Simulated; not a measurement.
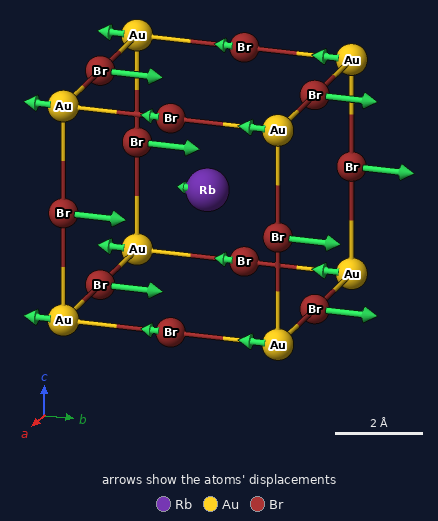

One vibrational mode of crystalline RbAuBr$_{3}$ at the zone centre. Displacements are drawn as green arrows; their common scale and sign are arbitrary. A ball-and-stick model of the cell of the calculation, seen from a free direction. Only the shorter bonds are drawn.

Theory: DFT LDA, scalar-relativistic, plane waves, PAW. Set-up: plane-wave cutoff 420 eV; k-point mesh 8 × 8 × 8; occupations fermi dirac; smearing width 0.15 eV; no spin polarisation.

The frequencies depend somewhat on the k-mesh and the smearing.

Q: Describe the mode and give its frequency.

A: This is the T₁u mode (triply degenerate; one member of the set is drawn) at 74 cm⁻¹, optical level 3 of 4, counted from below, infrared-active by symmetry. All motion is along b; the kinetic energy is shared as Br 72 %, Au 25 %, Rb 3 %. In this calculation the crystal has no gap, so free carriers would screen its infrared response.

Limits of the set-up: an odd number of electrons was run without spin polarisation, which fails if the electron would localise.

Cost: the LDA phonon run behind this took 2.6 min (wall time) on 2 threads of Intel Xeon at 2.7 GHz, with a peak memory of 1.8 GiB. The command was `dft run input.yaml --threads 2 --pin off --max-ram 6144MiB --backend cpu --events-out ev --progress --plain --runs-dir out`. The host was shared, and the program was a development build.
